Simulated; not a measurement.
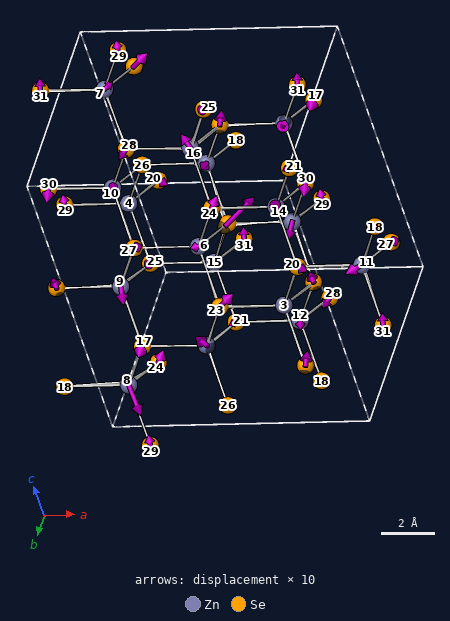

This is a relaxation of a crystal of ZnSe (set up in P1). The starting structure is drawn faded, the final one solid; purple arrows show the displacements, magnified 10 times.

Style: ball-and-stick. Shown: the cell of the calculation (origin shifted), from a free direction.

Computed with DFT PBE, scalar-relativistic, plane waves, PAW.

The input:
```yaml
crystal:
  lattice:
    - [-5.7317611755, 5.7317611755, -5.7317611755]
    - [-5.7317611755, -5.7317611755, 5.7317611755]
    - [5.7317611755, 5.7317611755, 5.7317611755]
  atoms:
    - { symbol: Zn, position: [0.7472517949, 0.7388122341, 0.495936227] }
    - { symbol: Zn, position: [0.5001337312, -0.0057012246, 0.4990289182] }
    - { symbol: Zn, position: [0.497365237, 0.749330426, 0.7457148513] }
    - { symbol: Zn, position: [0.2482928993, 0.2519770529, 0.4997165045] }
    - { symbol: Zn, position: [0.2502332435, -0.0066331962, 0.7407792461] }
    - { symbol: Zn, position: [0.2546269649, 0.7521831444, 0.0016841607] }
    - { symbol: Zn, position: [-0.0065581958, 0.4985343503, 0.4946529779] }
    - { symbol: Zn, position: [-0.0029842212, 0.2465222492, 0.7620839074] }
    - { symbol: Zn, position: [0.000613371, -0.0001923634, 0.0080790601] }
    - { symbol: Zn, position: [-0.0044880297, 0.7445769252, 0.2436707682] }
    - { symbol: Zn, position: [0.7604368569, 0.5049349758, 0.7566070613] }
    - { symbol: Zn, position: [0.7503097357, 0.25017983, 0.0039605082] }
    - { symbol: Zn, position: [0.7543245489, -0.0012256145, 0.2579318258] }
    - { symbol: Zn, position: [0.5019003173, 0.5058136665, 0.0003356768] }
    - { symbol: Zn, position: [0.4959335525, 0.2469310318, 0.2437741536] }
    - { symbol: Zn, position: [0.2509770518, 0.4993851482, 0.241536934] }
    - { symbol: Se, position: [0.0049209698, 0.0051067801, 0.7578114481] }
    - { symbol: Se, position: [0.7495279637, 0.2480084869, 0.7511046079] }
    - { symbol: Se, position: [0.7474020991, -0.0042277481, -0.0085602741] }
    - { symbol: Se, position: [0.4954513035, 0.4994771903, 0.7511696844] }
    - { symbol: Se, position: [0.5014231538, 0.2475621564, -0.0012407773] }
    - { symbol: Se, position: [0.4801008465, -0.0083555535, 0.2318289764] }
    - { symbol: Se, position: [0.2431171481, 0.755136302, 0.7464120427] }
    - { symbol: Se, position: [0.2456668397, 0.5024216595, -0.0055083668] }
    - { symbol: Se, position: [0.249359268, 0.2441424481, 0.2464661999] }
    - { symbol: Se, position: [0.2458891615, -0.0042523936, 0.4959316767] }
    - { symbol: Se, position: [-0.0070988082, 0.7444819666, -0.0055547535] }
    - { symbol: Se, position: [0.0031497863, 0.4974098488, 0.2526497213] }
    - { symbol: Se, position: [-0.0010968471, 0.2514684785, 0.4953200968] }
    - { symbol: Se, position: [0.7528375703, 0.7516855203, 0.2569537832] }
    - { symbol: Se, position: [0.7466393198, 0.4984317353, 0.4921732305] }
    - { symbol: Se, position: [0.4944209611, 0.7463799382, 0.4897810559] }
basis:
  ecutwfc: 420
  xc_grid: 2
kpoints:
  mp_grid: { grid: [2, 2, 2], shift: [0.5, 0.5, 0.5] }
hamiltonian:
  xc: pbe
scf:
  occupations: { method: gaussian, width: 0.02 }
output:
  forces: true
  stress: false
  eigenvalues: true
relax:
  adjacent_minimum: "off"
  f_tol: 0.03
  max_steps: 25
```

Launched with:
```bash
dft run input.yaml --threads 8 --pin off --max-ram 16384MiB --backend cpu --events-out ev --progress --plain --runs-dir out
```

> What happened in the run?

The largest move is that of Se22, 0.17 Å roughly along [3 1 3]. Largest moves by element: Se 0.17 Å, Zn 0.14 Å. The cell stays as it was. Some distances before and after: Zn8–Se29 2.671 → 2.483 Å, Zn6–Se22 2.303 → 2.479 Å, Zn13–Se22 2.622 → 2.483 Å, Zn13–Se19 2.613 → 2.482 Å. Bond angles that change, for instance: Zn2–Se22–Zn13 101.0° → 109.5°, Zn6–Se22–Zn15 115.2° → 109.3°, Se19–Zn13–Se22 103.7° → 109.3°. The space group, which depends on the tolerance, stays P1 (No. 1). After 2 accepted moves (3 points after the start) the energy has fallen by 0.611 eV per cell of the calculation. The largest force component goes from 1.5 to 0.01 eV/Å. 1 step only repeated the SCF at the same geometry. Cost: 95 s on 8 threads of Arm Neoverse V1, on a shared host, peak memory 3.9 GiB.
